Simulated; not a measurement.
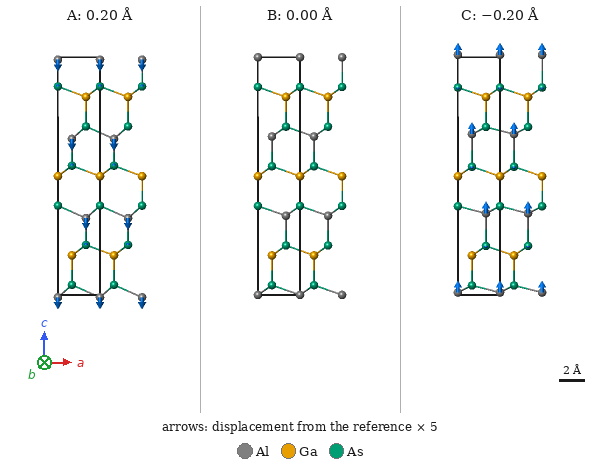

A scan of solid AlGaAs2 (R3m): a normal mode at the zone centre is frozen in with the cell fixed, the amplitude being the largest displacement of an atom. The picture is a ball-and-stick view of the conventional cell (3 times the calculation's cell), repeated 2 × 2 × 1 with one cell outlined, seen along the b axis. Blue arrows: displacements from the reference. Lengths and directions refer to the drawn axes.

These are results of DFT r2SCAN, scalar-relativistic, plane waves, PAW, not measurements. Settings: plane-wave cutoff 500 eV; k-point mesh 12 × 12 × 12; occupations gaussian; smearing width 0.05 eV; no spin polarisation. Energies (free energies at the smearing named) are counted from the cell as listed in its source, which wasn't relaxed.

### Order these geometries by energy, lowest first.

Lowest first: B (the amplitude 0.00 Å, 0 meV/cell), C (the amplitude −0.20 Å, 238 meV/cell), A (the amplitude 0.20 Å, 407 meV/cell). Over the whole scan: the harmonic wavenumber of the mode is 365 cm⁻¹, a stable vibration. The lowest computed point lies at the amplitude 0.00 Å (0 meV/cell). At the ends of the scan the energy is 238 meV/cell (−0.20 Å) and 407 meV/cell (0.20 Å). The well is lopsided: at ±0.200 Å the energy is 1.7 times higher on the positive side. At the highest point the shortest interatomic distance is 2.21 Å, against 2.45 Å in the reference. The distortion keeps the space group R3m.

Wall-clock times, where recorded: r2SCAN single point (10 runs, 4 atoms), 19 s to 6.5 min each on 1 to 2 threads; r2SCAN phonon run, 6.5 min on 2 threads. They ran on AMD EPYC (Zen 3) or Intel Xeon 6975P-C (Granite Rapids). The times give a sense of scale, and aren't a controlled comparison. The hosts were shared, and the program was a development build.
